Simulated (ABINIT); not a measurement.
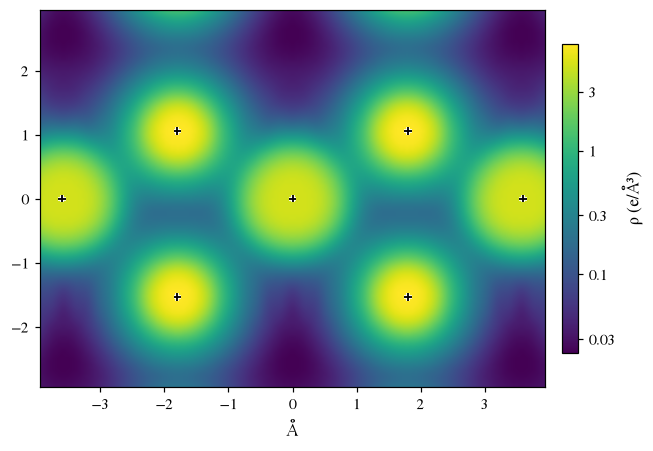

The valence pseudo-density on a plane through atoms (crosses mark nuclei in the plane).

The calculation used ABINIT, Kohn-Sham DFT of a periodic cell, PBE, JTH PAW PBE v2.0.

Candidates:
A. SrMn₂As₂, a = 4.08 Å, b = 4.08 Å, c = 7.35 Å, α = 90.00°, β = 90.00°, γ = 120.00°. Space group P-3m1; a cell that goes back to a database of computed crystals (as listed there, or changed since), not necessarily the ambient phase; spin-polarised.
B. ZrO₂, a = 3.60 Å, b = 3.60 Å, c = 5.18 Å, α = 90.00°, β = 90.00°, γ = 90.00°. Space group P4₂/nmc; computed pressure about 5 GPa in this cell.

Which candidate gave the map?

Answer. Candidate B: ZrO₂ on the (100) plane of the conventional cell, which holds Zr and O. Zr–O (2.08 Å): ρ at the midpoint is about 0.71 e/Å³. Zr–O (2.37 Å): ρ at the midpoint is about 0.35 e/Å³.

Timing: of two timed runs behind this (PBE single point; inputs of 5 to 6 atoms), the shorter took 61 s of wall time and the longer 2.2 min, on one thread of Arm Neoverse V1 or Arm Neoverse V2. Launch command: `abinit run.abi > log 2>&1`. The hosts were shared, so the times are rough.
